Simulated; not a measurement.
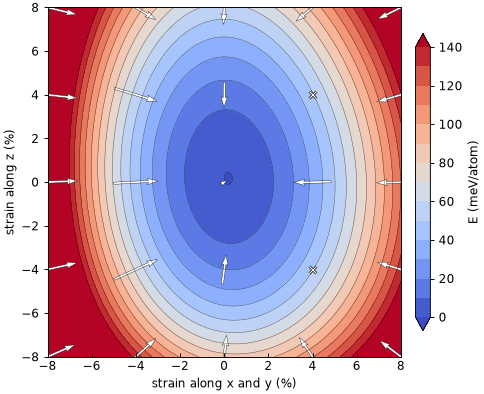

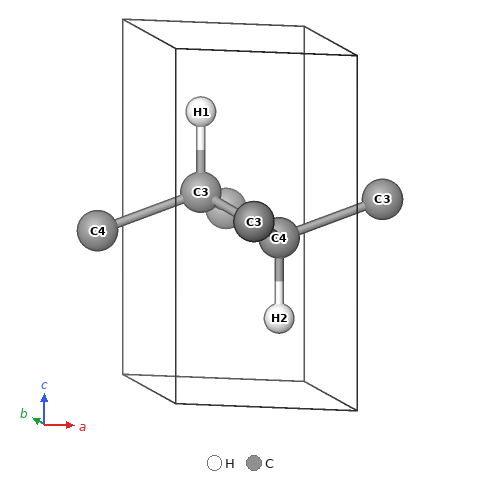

Energy landscape of HC (P-3m1, No. 164; 4 atoms in the cell). The cell is strained homogeneously, by one strain along x and y and another along z, with fractional coordinates fixed (x along [1 0 0], z along [0 0 1] of the conventional cell). The first coordinate is: strain along x and y; the second: strain along z. Grid: 5 × 5 points. At 2 points there is no value. Energies: meV/atom, counted from the lowest grid point. The reference cell is the one listed in the database, not relaxed at this level. All numbers below come from DFT PBE+D3(BJ), scalar-relativistic, plane waves, PAW. Settings: cutoff 420 eV, k-mesh 12×12×6 in the order of the run's cell vectors, gaussian smearing 0.05 eV, no spin polarisation.

Drawn: filled contours, crosses at grid points without a value, arrows along the force (downhill), their lengths compressed, one colour for all values above the top of the scale. Between grid points the surface is interpolated. The second picture is the structure at the lowest point

**Describe this landscape.**

The lowest grid point is at strain along x and y = 0 %, strain along z = 0 %. No other kind of well shows on this grid. The highest grid point, strain along x and y = −8 %, strain along z = −8 %, lies 294 meV/atom above the lowest. Round the minimum the two coordinates are weakly coupled (coupling 0.06 in units of the two stiffnesses). The gap on the k-mesh is 3.4 eV at the lowest point and runs from 0.5 to 5.8 eV over the map.

Grid values (meV/atom):

| strain along z ↓, strain along x and y → | −8 | −4 | 0 | 4 | 8 |
| --- | --- | --- | --- | --- | --- |
| 8 | 238 | 97 | 57 | 93 | 184 |
| 4 | 201 | 56 | 15 | – | 139 |
| 0 | 193 | 45 | 0 | 32 | 120 |
| −4 | 221 | 68 | 20 | – | 135 |
| −8 | 294 | 136 | 84 | 109 | 192 |
